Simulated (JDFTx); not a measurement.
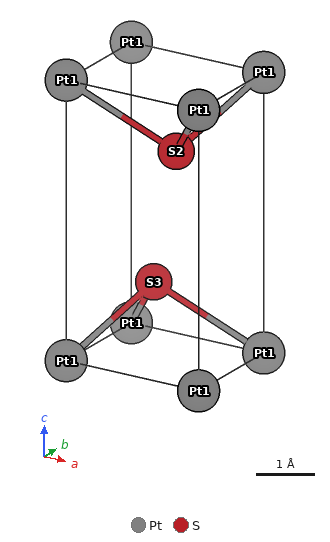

The structure as given in the input (ball-and-stick view of the cell of the calculation, seen slightly off an axis; atoms are numbered from 1 in the order of the input). An atom can appear more than once, as a periodic image.

Single-point calculation at one volume of an equation of state of PtS2

- system: PtS2 (P-3m1, 3 atoms in the cell)
- method: Kohn-Sham DFT of a periodic cell, PBEsol, PseudoDojo-SR-PBEsol-0.4.1-standard, no spin polarisation (JDFTx 1.7.0 (patched build))

The structure derives from an entry of the Crystallography Open Database. It belongs to a series of runs on one base structure; here: volume scaled by 0.96.

**Log**
```
*************** JDFTx 1.7.0 (patched build) ***************

Input parsed successfully to the following command list (including defaults):
[... the input with its defaults ...]

---------- Setting up symmetries ----------

Found 24 point-group symmetries of the bravais lattice
Found 12 space-group symmetries with basis
Applied RMS atom displacement 3.11371e-10 bohrs to make symmetries exact.

---------- Initializing the Grid ----------
R =
[      6.60518     -3.30259            0  ]
[            0      5.72026            0  ]
[            0            0      9.39326  ]
unit cell volume = 354.909
G =
[   0.951251   0.549205         -0  ]
[          0    1.09841          0  ]
[          0         -0   0.668904  ]
Minimum fftbox size, Smin = [  56  56  80  ]
Chosen fftbox size, S = [  56  56  80  ]

---------- Initializing tighter grid for wavefunction operations ----------
R =
[      6.60518     -3.30259            0  ]
[            0      5.72026            0  ]
[            0            0      9.39326  ]
unit cell volume = 354.909
G =
[   0.951251   0.549205         -0  ]
[          0    1.09841          0  ]
[          0         -0   0.668904  ]
Minimum fftbox size, Smin = [  40  40  56  ]
Chosen fftbox size, S = [  40  40  56  ]

---------- Exchange Correlation functional ----------
Initalized PBEsol GGA exchange.
Initalized PBEsol GGA correlation.

---------- Setting up pseudopotentials ----------
Width of ionic core gaussian charges (only for fluid interactions / plotting) set to 0

Reading pseudopotential file 'pseudo/Pt.upf':
  'Pt' pseudopotential, 'PBESOL' functional
  Generated using ONCVPSP code by D. R. Hamann
  18 valence electrons, 4 orbitals, 8 projectors, 1001 radial grid points, with lMax = 3
    5S    l: 0   occupation:  2.0   eigenvalue: -3.744084
    5P    l: 1   occupation:  6.0   eigenvalue: -2.059473
    5D    l: 2   occupation:  9.0   eigenvalue: -0.226650
    6S    l: 0   occupation:  1.0   eigenvalue: -0.209389
  Core radius for overlap checks: 1.88 bohrs.

Reading pseudopotential file 'pseudo/S.upf':
  'S' pseudopotential, 'PBESOL' functional
  Generated using ONCVPSP code by D. R. Hamann
  6 valence electrons, 2 orbitals, 6 projectors, 1001 radial grid points, with lMax = 2
    3S    l: 0   occupation:  2.0   eigenvalue: -0.631879
    3P    l: 1   occupation:  4.0   eigenvalue: -0.256451
  Core radius for overlap checks: 1.58 bohrs.

Initialized 2 species with 3 total atoms.

Folded 1 k-points by 9x9x5 to 405 k-points.

---------- Setting up k-points, bands, fillings ----------
Reduced to 50 k-points under symmetry.
Computing the number of bands and number of electrons
Calculating initial fillings.
nElectrons:  30.000000   nBands: 22   nStates: 50

----- Setting up reduced wavefunction bases (one per k-point) -----
average nbasis = 4613.849 , ideal nbasis = 4614.077

---------- Setting up ewald sum ----------
Optimum gaussian width for ewald sums = 2.351954 bohr.
Real space sum over 1089 unit cells with max indices [  5  5  4  ]
Reciprocal space sum over 2873 terms with max indices [  6  6  8  ]

---------- Allocating electronic variables ----------
Initializing wave functions:  linear combination of atomic orbitals
Note: number of bands (22) exceeds available atomic orbitals (18)
Pt pseudo-atom occupations:   s ( 2 0 )  p ( 6 )  d ( 10 )
S pseudo-atom occupations:   s ( 2 )  p ( 4 )
	FillingsUpdate:  mu: +0.500783262  nElectrons: 30.000000
LCAOMinimize: Iter:   0  F: -140.8566631306840122  |grad|_K:  1.290e-02  alpha:  1.000e+00
	FillingsUpdate:  mu: +0.552889592  nElectrons: 30.000000
LCAOMinimize: Iter:   1  F: -141.4827037736715454  |grad|_K:  5.764e-03  alpha:  4.414e-01  linmin:  1.952e-01  cgtest: -9.276e-01
LCAOMinimize: 	Bad step direction: g.d > 0.
[... 14 lines of inner loops ...]
LCAOMinimize: Iter:   7  F: -141.6153306370588894  |grad|_K:  3.073e-06  alpha:  5.137e-01  linmin:  1.557e-05  cgtest: -2.062e-04
	FillingsUpdate:  mu: +0.461962897  nElectrons: 30.000000
LCAOMinimize: Iter:   8  F: -141.6153306921802368  |grad|_K:  4.157e-07  alpha:  4.825e-01  linmin:  2.055e-04  cgtest:  7.176e-04
LCAOMinimize: Converged (|Delta F|<1.000000e-06 for 2 iters).

-------- Electronic minimization -----------
Will mix electronic density at each iteration.
	FillingsUpdate:  mu: +0.461962897  nElectrons: 30.000000
	FillingsUpdate:  mu: +0.445933836  nElectrons: 30.000000
SCF: Cycle:  0   F: -141.741097114968312   dF: -1.258e-01   |Residual|: 1.472e-01   |deigs|: 1.429e-01
	FillingsUpdate:  mu: +0.447135180  nElectrons: 30.000000
SCF: Cycle:  1   F: -141.788252708416110   dF: -4.716e-02   |Residual|: 7.051e-02   |deigs|: 1.080e-02
	FillingsUpdate:  mu: +0.446724675  nElectrons: 30.000000
SCF: Cycle:  2   F: -141.795632159329415   dF: -7.379e-03   |Residual|: 2.185e-02   |deigs|: 5.565e-03
	FillingsUpdate:  mu: +0.447578201  nElectrons: 30.000000
SCF: Cycle:  3   F: -141.796280775662439   dF: -6.486e-04   |Residual|: 1.170e-02   |deigs|: 3.115e-03
	FillingsUpdate:  mu: +0.448263944  nElectrons: 30.000000
SCF: Cycle:  4   F: -141.796284557101927   dF: -3.781e-06   |Residual|: 3.107e-03   |deigs|: 7.706e-04
	FillingsUpdate:  mu: +0.448309788  nElectrons: 30.000000
SCF: Cycle:  5   F: -141.796306636148785   dF: -2.208e-05   |Residual|: 9.649e-04   |deigs|: 2.217e-04
	FillingsUpdate:  mu: +0.448440233  nElectrons: 30.000000
SCF: Cycle:  6   F: -141.796307689440880   dF: -1.053e-06   |Residual|: 3.344e-04   |deigs|: 1.215e-04
	FillingsUpdate:  mu: +0.448466241  nElectrons: 30.000000
SCF: Cycle:  7   F: -141.796307954882622   dF: -2.654e-07   |Residual|: 1.218e-04   |deigs|: 5.054e-05
	FillingsUpdate:  mu: +0.448472548  nElectrons: 30.000000
SCF: Cycle:  8   F: -141.796308037949302   dF: -8.307e-08   |Residual|: 3.272e-05   |deigs|: 2.418e-05
	FillingsUpdate:  mu: +0.448472781  nElectrons: 30.000000
SCF: Cycle:  9   F: -141.796308072438393   dF: -3.449e-08   |Residual|: 2.043e-05   |deigs|: 2.065e-05
	FillingsUpdate:  mu: +0.448471016  nElectrons: 30.000000
SCF: Cycle: 10   F: -141.796308083942279   dF: -1.150e-08   |Residual|: 1.719e-05   |deigs|: 1.244e-05
	FillingsUpdate:  mu: +0.448471206  nElectrons: 30.000000
SCF: Cycle: 11   F: -141.796308089930335   dF: -5.988e-09   |Residual|: 6.352e-06   |deigs|: 1.683e-05
	FillingsUpdate:  mu: +0.448471422  nElectrons: 30.000000
SCF: Cycle: 12   F: -141.796308091798750   dF: -1.868e-09   |Residual|: 1.534e-06   |deigs|: 9.316e-06
	FillingsUpdate:  mu: +0.448471390  nElectrons: 30.000000
SCF: Cycle: 13   F: -141.796308092880366   dF: -1.082e-09   |Residual|: 1.920e-06   |deigs|: 1.845e-05
	FillingsUpdate:  mu: +0.448471368  nElectrons: 30.000000
SCF: Cycle: 14   F: -141.796308093168676   dF: -2.883e-10   |Residual|: 2.140e-06   |deigs|: 1.106e-05
	FillingsUpdate:  mu: +0.448471390  nElectrons: 30.000000
SCF: Cycle: 15   F: -141.796308093328463   dF: -1.598e-10   |Residual|: 4.002e-06   |deigs|: 1.722e-05
SCF: Converged (|Delta E|<1.000000e-09 for 2 iters).

Setting wave functions to eigenvectors of Hamiltonian

# Stress tensor in Cartesian coordinates [Eh/a0^3]:
[ -0.000515244            0            0  ]
[            0 -0.000515244            0  ]
[            0            0 -0.000371125  ]

# Ionic positions in lattice coordinates:
ion Pt   0.000000000000000   0.000000000000000   0.000000000000000 1
ion S   0.666666666666667   0.333333333333333   0.773000000000000 1
ion S   0.333333333333333   0.666666666666667   0.227000000000000 1

# Forces in Cartesian coordinates:
force Pt  -0.000000000000000   0.000000000000000   0.000000000000000 1
force S  -0.000000000000000   0.000000000000000  -0.031309801029998 1
force S  -0.000000000000000  -0.000000000000000   0.031309801029998 1

# Energy components:
   Eewald =      -90.5319178089135619
       EH =       44.0580434969456789
     Eloc =     -132.2724329196183248
      Enl =       11.0208779397249543
      Exc =      -30.0250092278784493
 Exc_core =       10.8331029601840854
       KE =       45.1210276571965494
-------------------------------------
     Etot =     -141.7963079023590751
       TS =        0.0000001909693904
-------------------------------------
        F =     -141.7963080933284630

IonicMinimize: Iter:   0  F: -141.796308093328463  |grad|_K:  1.476e-02
IonicMinimize: None of the convergence criteria satisfied after 0 iterations.

#--- Lowdin population analysis ---
# oxidation-state Pt +0.658
# oxidation-state S -0.201 -0.201

Dumping 'run.eigStats' ...
	eMin: -3.239433 at state 2 ( [ +0.000000 +0.000000 +0.400000 ] spin 0 )
	HOMO: +0.431583 at state 9 ( [ +0.000000 +0.222222 +0.200000 ] spin 0 )
	mu  : +0.448471
	LUMO: +0.467798 at state 14 ( [ +0.000000 +0.333333 +0.200000 ] spin 0 )
	eMax: +0.873391 at state 0 ( [ +0.000000 +0.000000 +0.000000 ] spin 0 )
	HOMO-LUMO gap: +0.036215
	Optical gap  : +0.037855 at state 9 ( [ +0.000000 +0.222222 +0.200000 ] spin 0 )
Done!
```

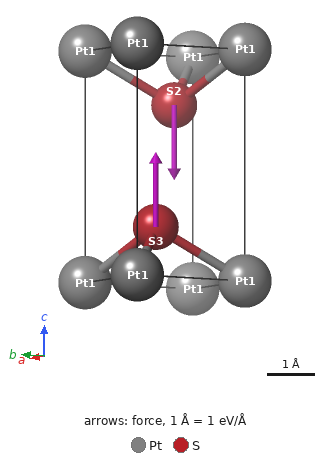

Forces on the atoms as pink arrows (ball-and-stick view of the cell of the calculation, seen at an oblique angle; atoms are numbered from 1 in the order of the input). The largest act on S2, S3 (1.61 eV/Å). The geometry is not a stationary point of this energy.

This output came from the following input.

**Input**
```
lattice \
    6.6051843819    -3.3025921910     0.0000000000 \
    0.0000000000     5.7202574715     0.0000000000 \
    0.0000000000     0.0000000000     9.3932611943
coords-type Lattice
ion Pt     0.0000000000     0.0000000000     0.0000000000 1
ion S      0.6666666667     0.3333333333     0.7730000000 1
ion S      0.3333333333     0.6666666667     0.2270000000 1

ion-species pseudo/Pt.upf
ion-species pseudo/S.upf
elec-cutoff 42 336
elec-ex-corr gga-PBEsol
kpoint-folding 9 9 5
elec-smearing Fermi 0.0018374661
elec-n-bands 22
electronic-SCF nIterations 100 energyDiffThreshold 1e-09
electronic-minimize nIterations 30 energyDiffThreshold 1e-7
forces-output-coords Cartesian

dump-name run.$VAR
dump End Ecomponents EigStats BandEigs Kpoints Forces Stress ElecDensity Dtot KEdensity
```

Run as:
```bash
jdftx -c 1 -i PtS2.in -o PtS2.out
```

**Results in brief**

- outcome: converged
- space group (tolerance 0.01 Å): P-3m1 (164)
- electrons treated: 30
- free energy: −3858.4741 eV
- gap on the k-point mesh: 0.99 eV
- pressure: 13.75 GPa
- largest force (length of the vector): 1.610 eV/Å
- hardware: 1 thread of Intel Xeon (Granite Rapids), 176 GiB of memory available, shared host
- wall time: 2.6 min
- peak memory: 0.39 GiB

**Remarks**

Spin–orbit coupling is left out, which matters for Pt. The cell is under a pressure of 13.7 GPa at this level, so it is not at its volume of zero pressure.
